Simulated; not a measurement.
Start from this file.

```cif
data_structure
_symmetry_space_group_name_H-M 'P 1'
_symmetry_Int_Tables_number 1
_cell_length_a 3.7392
_cell_length_b 3.7392
_cell_length_c 9.3147
_cell_angle_alpha 90.000
_cell_angle_beta 90.000
_cell_angle_gamma 90.000
_cell_volume 130.23
loop_
_atom_site_label
_atom_site_type_symbol
_atom_site_fract_x
_atom_site_fract_y
_atom_site_fract_z
_atom_site_occupancy
Ti1 Ti 0.00000 0.50000 0.25000 1
Ti2 Ti 0.50000 0.50000 0.50000 1
O1 O 0.00000 0.50000 0.45789 1
O2 O 0.50000 0.50000 0.29211 1
O3 O 0.50000 0.00000 0.54211 1
O4 O 0.00000 0.00000 0.20789 1
Ti3 Ti 0.50000 0.00000 0.75000 1
Ti4 Ti 0.00000 0.00000 0.00000 1
O5 O 0.50000 0.00000 0.95789 1
O6 O 0.00000 0.00000 0.79211 1
O7 O 0.00000 0.50000 0.04211 1
O8 O 0.50000 0.50000 0.70789 1
```

### Characterise the structure given above.

The stoichiometry is TiO2. The atoms follow space group I4_1/amd (No. 141); the Bravais lattice is body-centred tetragonal. It belongs to the family called anatase. It has 12 atoms to the cell (4 Ti, 8 O). The neighbours of Ti are six O in a distorted octahedral arrangement at 1.91 to 1.94 Å. O is linked to three Ti at 1.91 to 1.94 Å. Some metal-metal contacts may not be counted. The bonds build a three-dimensional framework.

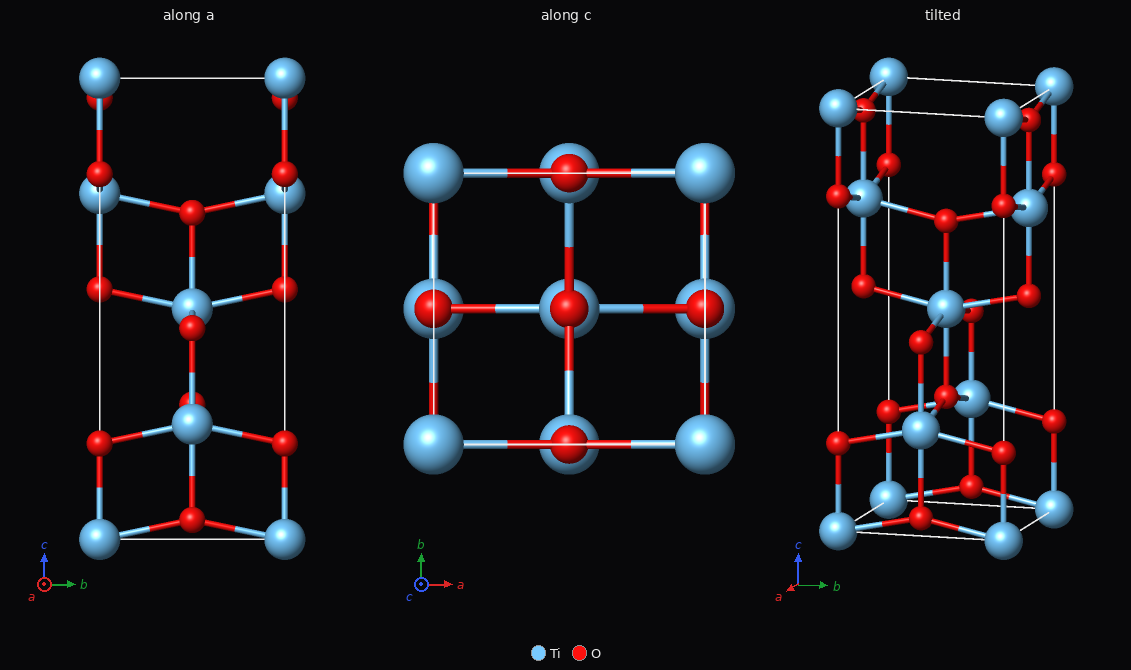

Ball-and-stick representation of a periodic structure, projected along the a axis, along the c axis and slightly off an axis. The wireframe shows the conventional unit cell. Colours: titanium blue, oxygen red.

The model was built from a structure listed in the Materials Project. The cell was then strained or its atoms displaced on purpose. The program was used for an electronic-structure calculation on it.

Run time: the LDA single point behind this (6 atoms in its input) took 12 s on one thread of Intel Xeon Platinum 8175M (Skylake/Cascade Lake), with a peak memory of 0.49 GiB. The command was `dft run input.yaml --threads 1 --pin off --max-ram 2560MiB --backend cpu --events-out ev --progress --plain --runs-dir out`. The host was shared, so the time is rough. The program was a development build.
